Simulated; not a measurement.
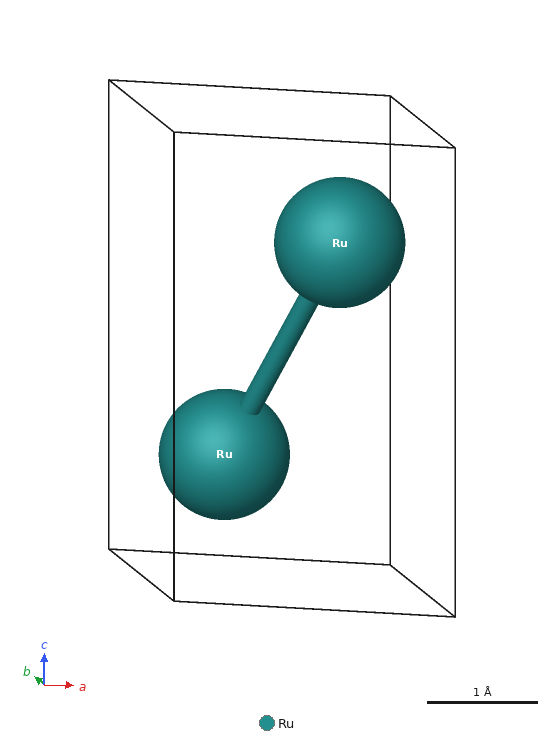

Crystal structure, ball-and-stick style, seen slightly off an axis. The wireframe shows the conventional unit cell.

Ru, space group P6_3/mmc (No. 194), a = 2.69 Å, b = 2.69 Å, c = 4.36 Å, α = 90.00°, β = 90.00°, γ = 120.00°.

All computed values are from DFT PBEsol, scalar-relativistic, plane waves, PAW. Settings: a basis cut at 420 eV, k-point mesh 24×24×14, Gaussian smearing of 0.15 eV, no spin polarisation.

Question: What does the calculation say: metal or gapped?

Answer: A metal: bands cross the Fermi level.

Question: What is the pressure at this volume?

Answer: The computed pressure is -8.1 GPa (stretched: it would shrink). The stress isn't hydrostatic: its largest component is 16.3 GPa in size.

Provenance: a structure as deposited in the Crystallography Open Database. The cell was then strained or its atoms displaced on purpose. A calculation with the program used it as input.

At this level of theory the cell isn't at rest (stretched, at -8 GPa), so its distances can differ from those at equilibrium, the more so the softer the solid.

The PBEsol single point behind this (2 atoms in its input) took 12 s of wall time on 2 threads of AMD EPYC (Zen 3), with a peak memory of 0.49 GiB. The command was `dft run input.yaml --threads 2 --pin off --max-ram 5120MiB --backend cpu --events-out ev --progress --plain --runs-dir out`. The host was shared with other jobs. The program was a development build.
